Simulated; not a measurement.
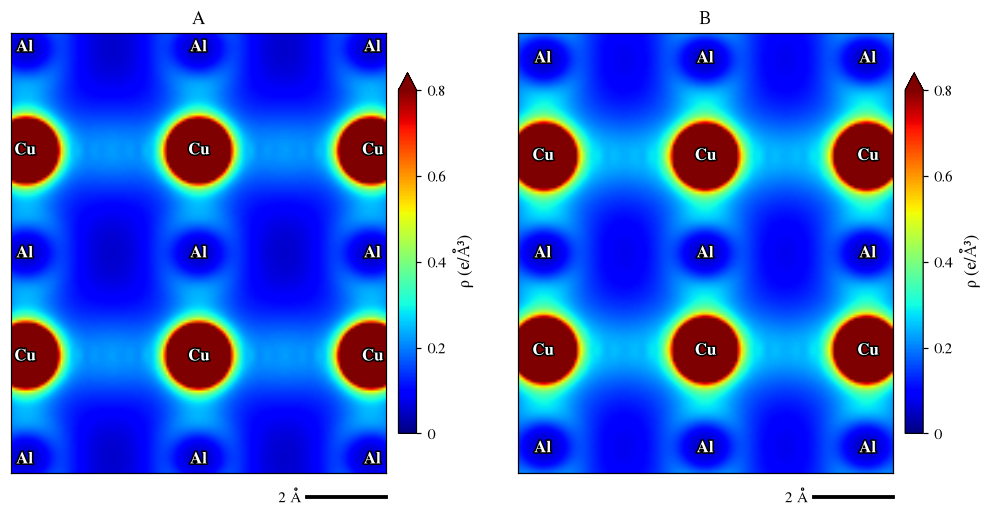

Al2Cu. The valence pseudo-density of two cells that differ in size and shape, on the (011) plane of each (indices in the axes of the calculation cell), at one length scale and on one colour scale; one has 15.5 and the other 18.2 Å³ an atom.

Space group P4/mmm; a point of a scan over the structure, not its minimum; a cell that goes back to a database of computed crystals (as listed there, or changed since), not necessarily the ambient phase; computed without spin polarisation; PAW files of the earlier set (soft_1).

These are results of an electronic-structure code, DFT PBE, scalar-relativistic, plane waves, PAW, not measurements.

In a PAW calculation such maps are meaningful between the atoms, not at the nuclei.

Q: Which panel shows the smaller cell, and what does the compression change?

A: Panel B is the smaller cell, by 15 % in volume. From the larger cell to the smaller, the shortest Al–Cu contact goes from 2.61 to 2.47 Å, and the density at its midpoint from 0.26 to 0.32 e/Å³; the pressure goes from −7 to 6 GPa.

Of two timed runs behind this (PBE single point; inputs of 3 atoms), the shorter needed 14 s of wall time and the longer 17 s, on 2 threads of Arm Neoverse N1. Launch command: `dft run input.yaml --threads 2 --pin off --max-ram 4096MiB --backend cpu --events-out ev --progress --plain --runs-dir out`. The hosts were shared, and the program was a development build.
